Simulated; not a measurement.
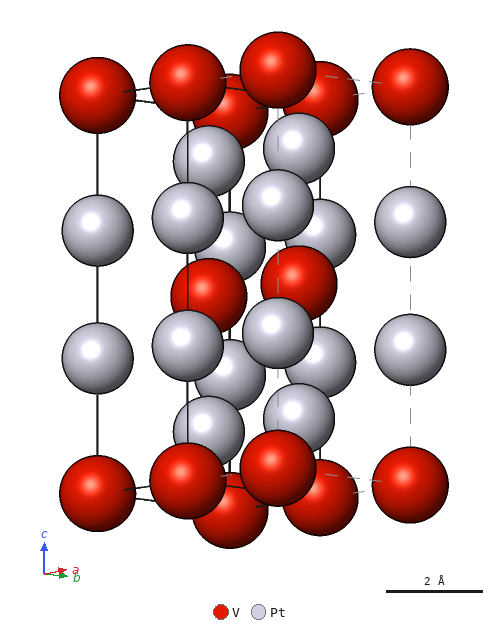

Figure: spheres-only view from a general direction. The picture spans 2×1×1 cells, one conventional unit cell being drawn with solid lines.

VPt$_{2}$, space group Immm (No. 71), a = 2.74 Å, b = 3.82 Å, c = 8.42 Å, α = 90.00°, β = 90.00°, γ = 90.00°.

Computed with DFT PBE, scalar-relativistic, plane waves, PAW. Settings: a 420 eV plane-wave basis, k-points about 0.16 Å⁻¹ apart, Gaussian smearing of 0.1 eV, no spin polarisation.

### What is the band gap, if any?

No gap: in this calculation bands cross the Fermi level.

### What pressure does the calculation give for this cell?

The computed pressure is 0.0 GPa, close to zero.

The initial geometry was a structure as deposited in the Crystallography Open Database. Earlier steps of the study may have refined or changed the cell and positions. It went into a calculation with the program.

The PBE single point behind this (3 atoms in its input) took 2.9 min of wall time on one thread (processor not recorded). The program was a development build.
